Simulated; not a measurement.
Here is a crystal structure:

```xyz
8
Lattice="5.9570 0.0000 0.0000 0.0000 5.9570 0.0000 0.0000 0.0000 5.9570" Properties=species:S:1:pos:R:3 pbc="T T T"
Eu    0.0000    0.0000    0.0000
S     2.9785    0.0000    0.0000
Eu    0.0000    2.9785    2.9785
S     2.9785    2.9785    2.9785
Eu    2.9785    0.0000    2.9785
S     0.0000    0.0000    2.9785
Eu    2.9785    2.9785    0.0000
S     0.0000    2.9785    0.0000
```

**Summarise the structure in words.**

It has the composition EuS. The structure has Fm-3m (No. 225) symmetry and a face-centred cubic lattice. The prototype is rock salt (NaCl type). The cell has 8 atoms, namely 4 Eu, 4 S. The polyhedra are EuS6 octahedra; they share corners and edges. Eu is linked to six S in an octahedral arrangement at 2.98 Å. About every S there are six Eu in an octahedral arrangement at 2.98 Å. The bonds build a three-dimensional framework.

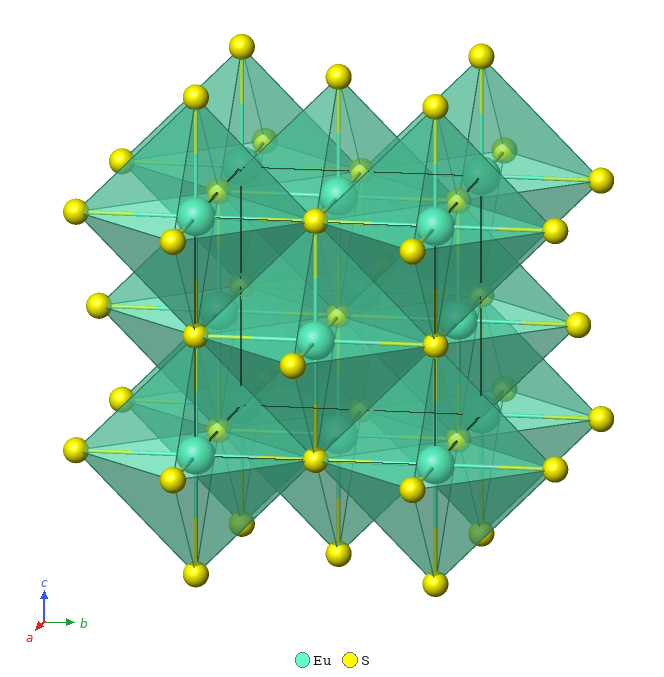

A polyhedral picture of a crystal structure, seen slightly off an axis. The conventional unit cell is drawn as a box. Some atoms of the next cells are drawn as well. Colours: europium green, sulfur yellow.

The initial geometry was a structure as deposited in the Crystallography Open Database. Earlier steps of the study may have refined or changed the cell and positions. It was the input of a calculation with the program.

Timing: the run behind this (2 atoms in its input) took 18 s (wall time) on one thread (processor not recorded). The command was `dft run input.yaml --threads 1 --pin off --max-ram 3072MiB --backend cpu --events-out ev --progress --plain --runs-dir out`. The program was a development build.
